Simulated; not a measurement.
The structure in question:

```
W Se
1.0
     5.75161    0.00000    0.00000
     0.00000    3.32069    0.00000
    -0.95879    0.00000   15.25733
W Se
4 8
Direct
  0.12499 0.50000 0.25000
  0.37501 0.00000 0.75000
  0.62499 0.00000 0.25000
  0.87501 0.50000 0.75000
  0.19001 0.50000 0.64002
  0.27332 0.00000 0.14002
  0.22668 0.50000 0.85998
  0.30999 0.00000 0.35998
  0.69001 0.00000 0.64002
  0.77332 0.50000 0.14002
  0.72668 0.00000 0.85998
  0.80999 0.50000 0.35998
```

**Before looking at a picture, describe the arrangement of atoms.**

It has the composition WSe2. It is base-centred monoclinic, space group C2/m (No. 12). The cell comprises 4 formula units: 4 W, 8 Se. W bonds to six Se in a trigonal prismatic arrangement at 2.55 Å. Each Se has three W in a trigonal pyramidal arrangement at 2.55 Å. Some metal-metal contacts may not be counted. The contacts within bonding distance build WSe2 layers parallel to (001).

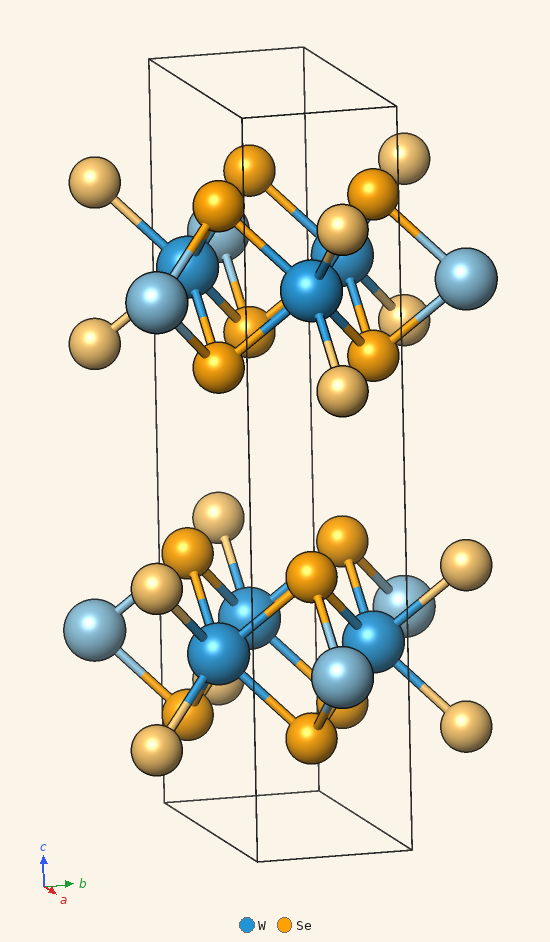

A ball-and-stick rendering, viewed slightly off an axis. Atoms at the boundary of the conventional unit cell (the box) are drawn once for each face, edge or corner they touch. The bonded neighbours beyond the faces are included, in fainter colours.

The model was built from a structure as deposited in the Crystallography Open Database. The cell was then strained or its atoms displaced on purpose. An electronic-structure calculation with the program was run on it.

Time and hardware: the PBE single point behind this (6 atoms in its input) took 14 s (wall time) on 2 threads of Intel Xeon at 2.7 GHz, with a peak memory of 0.63 GiB. Command: `dft run input.yaml --threads 2 --pin off --max-ram 5120MiB --backend cpu --events-out ev --progress --plain --runs-dir out`. The host was shared, and the program was a development build.
